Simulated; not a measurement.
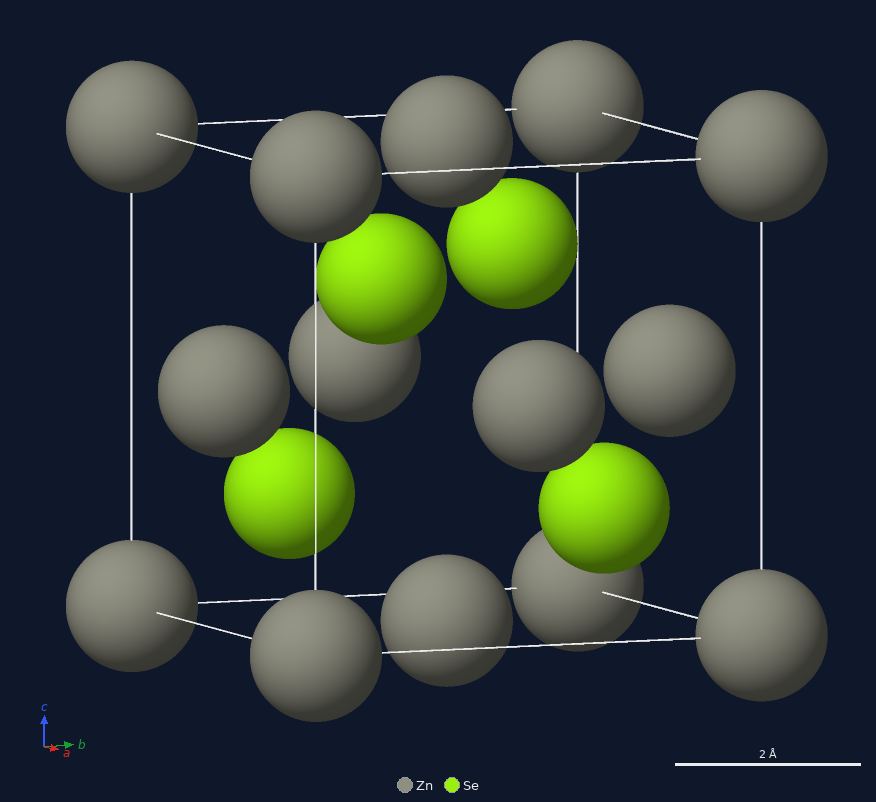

Spheres-only drawing of the structure, looking slightly off an axis. The wireframe shows the conventional unit cell.

The box has a = 5.22 Å, b = 5.22 Å, c = 5.22 Å, α = 90.00°, β = 90.00°, γ = 90.00°.

> What ratio of elements does the structure have?

ZnSe. The cell holds 4 Zn, 4 Se, counting shared atoms by their share.

> Which Bravais lattice does it have?

Face-centred cubic.

> What space-group symmetry does the structure have?

F-43m (No. 216), with Zn on 4a and Se on 4c.

> Structure type?

Zinc blende (sphalerite type).

The model was built from a structure as deposited in the Crystallography Open Database. The cell was then strained or its atoms displaced on purpose. A calculation with the program used it as input.

Cost: a run of the PBEsol phonon calculation behind this took 1.7 min of wall time on one thread of Intel Xeon Platinum 8259CL (Skylake/Cascade Lake), with a peak memory of 0.88 GiB. The host was shared, and the program was a development build.
